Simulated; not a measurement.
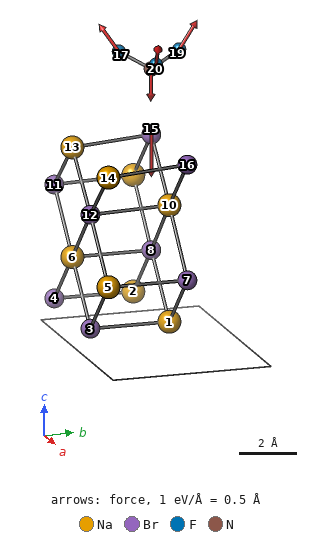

Starting geometry of a slab of composition Na$_{8}$Br$_{8}$NF$_{3}$ (cut from the Fm-3m phase) with the computed forces as red arrows. The picture is a ball-and-stick view of the cell of the calculation, outlined in the plane, without the vacuum (origin shifted), seen slightly off an axis.

Case: 1 NF3 a cell, donor, over a top Br site. The slab is the (1 1 0) face of NaBr with NF3 on it. 8 atoms are held fixed.

All numbers below come from DFT PBE+D3(BJ), scalar-relativistic, plane waves, PAW.

Input
```yaml
crystal:
  lattice:
    - [8.3371926547, 0.0, 0.0]
    - [0.0, 5.8952854622, 0.0]
    - [0.0, 0.0, 24.761394491]
  atoms:
    - { symbol: Na, position: [0.25, 0.5, 0.3230835809] }
    - { symbol: Na, position: [0.75, 0.5, 0.3230835809] }
    - { symbol: Br, position: [0.25, 0.0, 0.3230835809] }
    - { symbol: Br, position: [0.75, 0.0, 0.3230835809] }
    - { symbol: Na, position: [0.5, 0.0, 0.4072588952] }
    - { symbol: Na, position: [0.0, 0.0, 0.4072588952] }
    - { symbol: Br, position: [0.5, 0.5, 0.4072588952] }
    - { symbol: Br, position: [0.0, 0.5, 0.4072588952] }
    - { symbol: Na, position: [0.75, 0.5, 0.4967021988] }
    - { symbol: Na, position: [0.25, 0.5, 0.4967021988] }
    - { symbol: Br, position: [0.75, 0.0, 0.4927969308] }
    - { symbol: Br, position: [0.25, 0.0, 0.4927969308] }
    - { symbol: Na, position: [0.0, 0.0, 0.5706715792] }
    - { symbol: Na, position: [0.5, 0.0, 0.5706715792] }
    - { symbol: Br, position: [0.0, 0.5, 0.5796922547] }
    - { symbol: Br, position: [0.5, 0.5, 0.5796922547] }
    - { symbol: F, position: [-0.097065191, 0.3381332185, 0.697961038] }
    - { symbol: "N", position: [0.0, 0.5, 0.6774250379] }
    - { symbol: F, position: [-0.0505879256, 0.6998273547, 0.697961038] }
    - { symbol: F, position: [0.1476531167, 0.4620394268, 0.697961038] }
basis:
  ecutwfc: 420
kpoints:
  mp_grid: { grid: [2, 3, 1] }
hamiltonian:
  xc: pbe
  dispersion: d3bj
scf:
  occupations: { method: gaussian, width: 0.05 }
output:
  forces: true
  eigenvalues: true
  write_density: true
  write_potential: true
  elf: true
  volumetric_format: npy
relax:
  adjacent_minimum: "off"
  f_tol: 0.04
  max_steps: 100
  constraints: [{ sites: [0, 1, 2, 3, 4, 5, 6, 7] }]
efield:
  axis: 3
  dipole_correction: true
  ramp_width: 0.04
```

Run as
```bash
dft run input.yaml --threads 4 --pin off --max-ram 12288MiB --backend cpu --events-out ev --progress --plain --runs-dir out
```

Is this structure relaxed? If not, where do the atoms go?

It isn't relaxed: the largest force vector, on Br15, is 3.19 eV/Å. The final displacements have little in common with the starting forces (cosine between the two patterns 0.25). After 11 geometry steps the energy has fallen by 1.325 eV per cell of the calculation. The largest force component left free by the constraints goes from 3.2 to 0.03 eV/Å. The atom that moves furthest is F20 (1.63 Å at 8° to the normal (+c side)). Largest moves by element: F 1.63 Å, N 1.33 Å, Br 0.02 Å, Na 0.01 Å. The cell doesn't change. Near-neighbour distances that change, for instance: Br15–N18 2.420 → 3.701 Å, F17–N18 1.351 → 1.403 Å, Na10–Br15 2.927 → 2.916 Å, Br8–Na10 3.041 → 3.046 Å. Bond angles that change, for instance: F17–N18–F19 106.7° → 101.6°.

Limits of the set-up: the periodic images lie only 5.9 Å apart, so the values are limited by the cell's size.

Cost: the PBE+D3(BJ) relaxation behind this (20 atoms in its input) took 4.1 min of wall time on 4 threads of Arm Neoverse V1, with a peak memory of 2.1 GiB. The host was shared, and the program was a development build.
